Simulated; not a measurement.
**Cu₂O: geometry relaxation (part 1 of 2)**

Cu₂O (Pn-3m, 12 atoms in the cell), computed with DFT PBE+U, scalar-relativistic, plane waves, PAW, Ueff = 4 eV on Cu d, no spin polarisation.

The structure derives from an entry of the Crystallography Open Database. It belongs to a series of runs on one base structure; here: 0 of 8 Cu sites taken by Ag, cell and atoms relaxed. Figures and captions count atoms from 1; the log counts them from 0 in places.

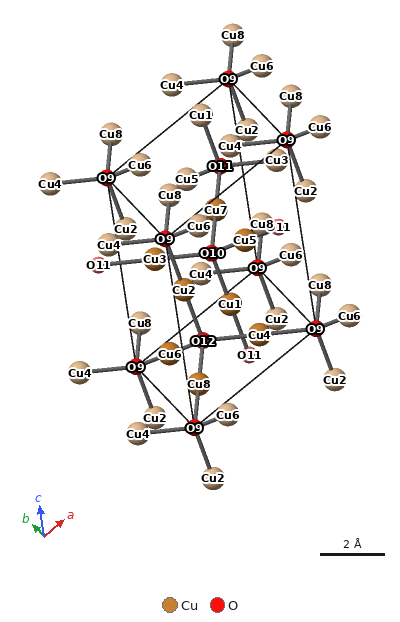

*The structure as given in the input (ball-and-stick view of the cell of the calculation, seen slightly off an axis; neighbours outside the cell are drawn fainter; atoms are numbered from 1 in the order of the input). An atom can appear more than once, as a periodic image.*

**The input**
```yaml
crystal:
  lattice:
    - [-4.3313828909, 4.3313828909, 0.0]
    - [0.0, 4.3313828909, -4.3313828909]
    - [-4.3313828909, 0.0, -4.3313828909]
  atoms:
    - { symbol: Cu, position: [0.625, 0.625, 0.125] }
    - { symbol: Cu, position: [0.125, 0.125, 0.625] }
    - { symbol: Cu, position: [0.125, 0.625, 0.625] }
    - { symbol: Cu, position: [0.625, 0.125, 0.125] }
    - { symbol: Cu, position: [0.625, 0.125, 0.625] }
    - { symbol: Cu, position: [0.125, 0.625, 0.125] }
    - { symbol: Cu, position: [0.625, 0.625, 0.625] }
    - { symbol: Cu, position: [0.125, 0.125, 0.125] }
    - { symbol: O, position: [0.0, 0.0, 0.0] }
    - { symbol: O, position: [0.5, 0.5, 0.5] }
    - { symbol: O, position: [0.75, 0.75, 0.75] }
    - { symbol: O, position: [0.25, 0.25, 0.25] }
basis:
  ecutwfc: 420
kpoints:
  mp_grid: { grid: [8, 8, 8] }
hamiltonian:
  xc: pbe
  hubbard: { sites: [{ species: Cu, l: d, u_eff: 4.0 }] }
scf:
  occupations: { method: gaussian, width: 0.1 }
output:
  forces: true
  stress: true
  eigenvalues: true
relax:
  adjacent_minimum: "off"
  f_tol: 0.015
  max_steps: 60
  cell: { stress_tol: 0.15 }
```

Command:
```bash
dft run input.yaml --threads 2 --pin off --max-ram 5120MiB --backend cpu --events-out ev --progress --plain --runs-dir out
```

**Output**
```
Cu: projections on atomic orbitals take those of the free atom [Ne] 3s2 3p6 3d10 4s1, of charge +0.00 (hamiltonian.pseudopotentials.projection_atoms); the dataset's partial waves leave at most 2.0e-6 of an orbital's norm unspanned inside its sphere
O: projections on atomic orbitals take those of the free atom [He] 2s2 2p4, of charge +0.00 (hamiltonian.pseudopotentials.projection_atoms); the dataset's partial waves leave at most 1.9e-8 of an orbital's norm unspanned inside its sphere
Engine: dft, x86_64-unknown-linux-gnu
Pseudopotentials: kind: paw
Pseudopotential: Cu, paw, valence charge 19, recommended cutoff 420 eV (normal), Cu.paw
Pseudopotential: O, paw, valence charge 6, recommended cutoff 420 eV (normal), O.paw
Functional definition: PBE
  parameter kappa = 0.804
  parameter beta = 0.06672455060314922
  exchange = pbe_x(kappa = kappa, mu = beta*pi^2/3)
  correlation = pbe_c(beta = beta)
Crystal: 12 atoms, lattice volume = 162.521 Å³
Basis set: ecut = 420 eV, 3143 PW (Γ), exchange–correlation on 90×90×90 points (8 copies of the dense FFT grid, shifted against one another)
Bands: 106, of which v1, the nominal top of the filled ones, is band 88 counted from 1 (87 counted from 0)
Symmetry: 96 space group operations
Space group: Pn-3m (ITA 224), of the structure as read, at distance tolerance 5.5e-5 Å
k-points: 29 of 512
Non-local potential: Cu, projectors of the file, l = 0: 3, l = 1: 2, l = 2: 3, l = 3: 1
Non-local potential: O, projectors of the file, l = 0: 2, l = 1: 2, l = 2: 1
PAW form: soft (Blöchl's): semilocal exchange-correlation on the pseudo side does not see the compensation charge
PAW one-centre angular grid: Cu, 590 points (default); XC on 64 Gauss nodes
PAW one-centre angular grid: O, 110 points (default); XC on 64 Gauss nodes
Initial density: superposition of atomic densities (chi_scale 0.1, normalization cell, long waves of neutral atoms under a Hubbard term (reshape's long-wave potential 0.00 eV rms, cloud 1.98 Å wide))
Initial wavefunctions: pseudopotential atomic-orbital guess
Functional: x = pbe(κ = 0.804, μ = 0.2195149727645171), c = pbe(β = 0.06672455060314922)
iter 1 solved again at ethr=2.28e-3 eV; its pass at ethr=3.10e-3 eV (dr2=4.02e0 eV) is discarded
SCF iter   1: F=—  HF=-55261.726683 eV  |F-HF|=—  |Δ(HF+E_count)|=         —  Δρ=6.10e-2  dr2=4.06e0  ethr=2.28e-3  ⟨swp⟩=1.4  Hψ=13518  notcnv=0
preconditioner: auto → Resta (q_TF=auto, 2.765 Å⁻¹)  ε∞=9.1  [insulator: Δε(μ)=0.572 eV  Ē_g=10.805 eV  σ=0.100 eV  W_gap=1.00  n_scr=58 (ndim 8)  ℏωp=30.8 eV  f_vac=0.009  D(μ)=0.00/eV (n_scr^D=0)  ε∞_Penn≈9.1]
SCF iter   2: F=—  HF=-55261.500638 eV  |F-HF|=—  |Δ(HF+E_count)|=   2.26e-1  Δρ=3.54e-2  dr2=8.25e-1  ethr=2.28e-3  ⟨swp⟩=2.6  Hψ=5258  notcnv=0
SCF iter   3: F=—  HF=-55261.670321 eV  |F-HF|=—  |Δ(HF+E_count)|=   1.70e-1  Δρ=1.16e-2  dr2=8.50e-2  ethr=4.69e-4  ⟨swp⟩=2.0  Hψ=5090  notcnv=0  defer=304
SCF iter   4: F=—  HF=-55261.748581 eV  |F-HF|=—  |Δ(HF+E_count)|=   7.83e-2  Δρ=1.68e-2  dr2=2.35e-1  ethr=4.83e-5  ⟨swp⟩=2.0  Hψ=5540  notcnv=0  defer=304
SCF iter   5: F=—  HF=-55261.723716 eV  |F-HF|=—  |Δ(HF+E_count)|=   2.49e-2  Δρ=3.84e-3  dr2=1.80e-2  ethr=4.83e-5  ⟨swp⟩=2.0  Hψ=5249  notcnv=0  defer=304
SCF iter   6: F=—  HF=-55261.721005 eV  |F-HF|=—  |Δ(HF+E_count)|=   2.71e-3  Δρ=6.51e-4  dr2=6.63e-4  ethr=1.02e-5  ⟨swp⟩=2.0  Hψ=4178  notcnv=0  defer=304
SCF iter   7: F=—  HF=-55261.721483 eV  |F-HF|=—  |Δ(HF+E_count)|=   4.78e-4  Δρ=2.35e-4  dr2=1.12e-4  ethr=3.77e-7  ⟨swp⟩=2.0  Hψ=4278  notcnv=0  defer=304
SCF iter   8: F=—  HF=-55261.721528 eV  |F-HF|=—  |Δ(HF+E_count)|=   4.56e-5  Δρ=8.33e-5  dr2=7.88e-6  ethr=6.39e-8  ⟨swp⟩=2.0  Hψ=4276  notcnv=0  defer=304
SCF iter   9: F=—  HF=-55261.721680 eV  |F-HF|=—  |Δ(HF+E_count)|=   1.51e-4  Δρ=8.27e-6  dr2=1.02e-7  ethr=4.48e-9  ⟨swp⟩=2.0  Hψ=4123  notcnv=0  defer=304
SCF iter  10: F=-55261.721680 eV  HF=-55261.721680 eV  |F-HF|=1.55e-9  |Δ(HF+E_count)|=   7.88e-8  Δρ=2.22e-6  dr2=6.96e-9  ethr=5.68e-11  ⟨swp⟩=8.2  Hψ=11178  notcnv=0
SCF 1 converged in 10 iterations: F = -55261.721680 eV  dr2 = 6.96e-9
  greatest PAW one-centre occupation: 1.000 electrons in one spin orbital (limit 2), on the Cu atom at site 5 (counted from 0), in its partial waves of l = 0
relax step   1: F+E_penalty+E_count = -55261.72167979 eV  Δ(F+E_penalty+E_count) = +0.000e0 eV  max|allowed force component| = 1.802e-17 eV/Å  Δτ_max = 0.0000 Å  P = +0.004 GPa  Ω = 162.521 Å³  (10 SCF iters, dr2 threshold 1.00e-7 eV, accepted)
Initial density: handed on by an earlier stage of this run
Initial wavefunctions: pseudopotential atomic-orbital guess (no wavefunctions were taken with the density)
iter 1 solved again at ethr=1.35e-7 eV; its pass at ethr=3.10e-3 eV (dr2=2.38e-4 eV) is discarded
SCF iter   1: F=—  HF=-55261.721539 eV  |F-HF|=—  |Δ(HF+E_count)|=         —  Δρ=2.26e-6  dr2=6.27e-9  ethr=1.35e-7  ⟨swp⟩=3.2  Hψ=17724  notcnv=0
eigensolver tolerance schedule: the retry pair's looser diagonalisation over-reported the residual by 37916.10 of it (diagonalisation noise at an unbounded share of the residual, at the tolerance the schedule requests for it); recorded, not acted on — ethr = c·dr2/N_el stays at c = 1.0e-1
preconditioner: auto → Resta (q_TF=auto, 2.765 Å⁻¹)  ε∞=9.3  [insulator: Δε(μ)=0.680 eV  Ē_g=10.702 eV  σ=0.100 eV  W_gap=1.00  n_scr=58 (ndim 8)  ℏωp=30.8 eV  f_vac=0.030  D(μ)=0.00/eV (n_scr^D=0)  ε∞_Penn≈9.3]
SCF iter   2: F=—  HF=-55261.721680 eV  |F-HF|=—  |Δ(HF+E_count)|=   1.41e-4  Δρ=1.18e-6  dr2=2.95e-9  ethr=3.56e-12  ⟨swp⟩=3.1  Hψ=7719  notcnv=0
SCF iter   3: F=—  HF=-55261.721680 eV  |F-HF|=—  |Δ(HF+E_count)|=   1.01e-9  Δρ=9.25e-7  dr2=1.44e-9  ethr=1.68e-12  ⟨swp⟩=2.1  Hψ=4312  notcnv=0
SCF iter   4: F=—  HF=-55261.721680 eV  |F-HF|=—  |Δ(HF+E_count)|=   1.23e-9  Δρ=1.27e-6  dr2=1.42e-9  ethr=1.00e-12  ⟨swp⟩=5.4  Hψ=10760  notcnv=0
SCF iter   5: F=-55261.721680 eV  HF=-55261.721680 eV  |F-HF|=2.18e-11  |Δ(HF+E_count)|=  3.27e-10  Δρ=3.25e-7  dr2=9.13e-11  ethr=1.00e-12  ⟨swp⟩=2.8  Hψ=9949  notcnv=0
SCF 2 converged in 5 iterations: F = -55261.721680 eV  dr2 = 9.13e-11
  greatest PAW one-centre occupation: 1.000 electrons in one spin orbital (limit 2), on the Cu atom at site 7 (counted from 0), in its partial waves of l = 0
relax step   2: F+E_penalty+E_count = -55261.72167979 eV  Δ(F+E_penalty+E_count) = -2.052e-9 eV  max|allowed force component| = 1.060e-17 eV/Å  Δτ_max = 0.0000 Å  P = +0.004 GPa  Ω = 162.521 Å³  stress off target by 4.36e-3 GPa  SCF on the basis re-selected at this cell (its energy is not comparable with the rows above)  (5 SCF iters)
```

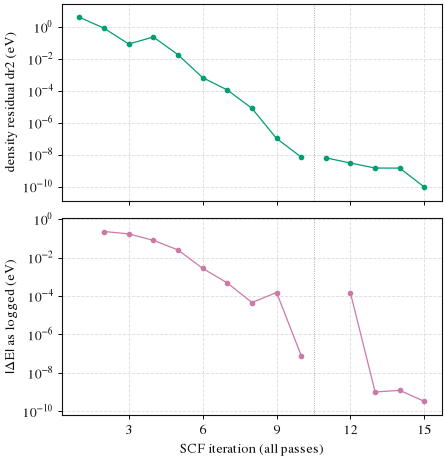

*Convergence of the self-consistent field: density residual dr2 and size of the energy change against the SCF iteration. The dotted lines part the SCF passes of the relaxation: geometry steps, rejected trials and re-solves on a re-selected basis.*

The passes take 10 and 5 iterations.

```
basis re-selected at this cell: Δ(F+E_penalty+E_count) = -2.052e-9 eV, ΔP = -0.000 GPa vs the last step (what re-selecting the basis moved, of the pressure what is left beyond the Pulay correction that the steps carried, after the strain that the cell walked since its last selection, with what the two solves' SCF thresholds leave and, on support functions, any second-order correction that the steps lacked; it is no measure of the basis error at this ecutwfc). This SCF's stress stands 4.36e-3 GPa from its target on what of the cell is left free (relax.cell.stress_tol is 1.50e-1 GPa) and its largest allowed force component is 1.06e-17 eV/Å (relax.f_tol is 1.50e-2 eV/Å): within both
SCF converged after 5 iterations
Free energy (F): -55261.721680 eV
Harris-Foulkes:  -55261.721680 eV  (|F-HF|=2.18e-11)
Internal energy: -55261.721680 eV  (E = F + TS)
E sigma→0 (E₀):  -55261.721680 eV
Fermi energy:    9.776537 eV
--- Per-component energies (eV) ---
  E_band       = -3862.574717
  E_kinetic    = 3091.475898
  E_local      = -40274.065816  (includes V_loc(G=0)·N_el)
  E_nonlocal   = 3393.337641
  E_hartree    = 17612.701929
  E_xc         = -992.318391
  E_vxc        = -1275.197213  (∫ρ·V_xc dr)
  E_hubbard    = 3.744902  (on-site DFT+U / exact-exchange correction)
  E_vhub       = -148.341264  (the Hubbard potential's part of the band-sum identity)
  E_paw        = -13999.869404  (= ΣΔE_a)
  E_vpaw       = -3875.201751  (= ΣTr[D̂ρ^β])
  E_aug_tail   = 0.011698  (compensation charges beyond the density's cutoff)
  E_ewald      = -24096.740138
  E_smearing   = -0.000000  (= −TS)
  E_closure    = -0.000000  (closes the sum)
  Σ components = -55261.721680   (vs F -55261.721680, Δ=0.00e0)
--- Forces (eV/Å), atoms counted from 1 ---
  atom   1  Cu    -0.00000000     0.00000000     0.00000000
  atom   2  Cu     0.00000000    -0.00000000    -0.00000000
  atom   3  Cu     0.00000000    -0.00000000     0.00000000
  atom   4  Cu     0.00000000     0.00000000    -0.00000000
  atom   5  Cu    -0.00000000    -0.00000000    -0.00000000
  atom   6  Cu     0.00000000    -0.00000000    -0.00000000
  atom   7  Cu    -0.00000000     0.00000000    -0.00000000
  atom   8  Cu     0.00000000     0.00000000    -0.00000000
  atom   9  O      0.00000000    -0.00000000     0.00000000
  atom  10  O      0.00000000     0.00000000    -0.00000000
  atom  11  O      0.00000000     0.00000000    -0.00000000
  atom  12  O      0.00000000    -0.00000000    -0.00000000
  max |Σ_I F_I| component: 2.31e-17 eV/Å
--- Stress (GPa, compression-positive) ---
        0.004358       0.000000      -0.000000
       -0.000000       0.004358       0.000000
        0.000000      -0.000000       0.004358
  P = ⅓ Tr σ = 0.0044 GPa (0.044 kbar)
--- Band table (eV; the first three rows and the last of 29) ---
```

A run of the PBE+U cell relaxation behind this (12 atoms in its input) took 27 s on 2 threads of Intel Xeon 6975P-C (Granite Rapids), with a peak memory of 0.94 GiB. The host was shared, and the program was a development build.
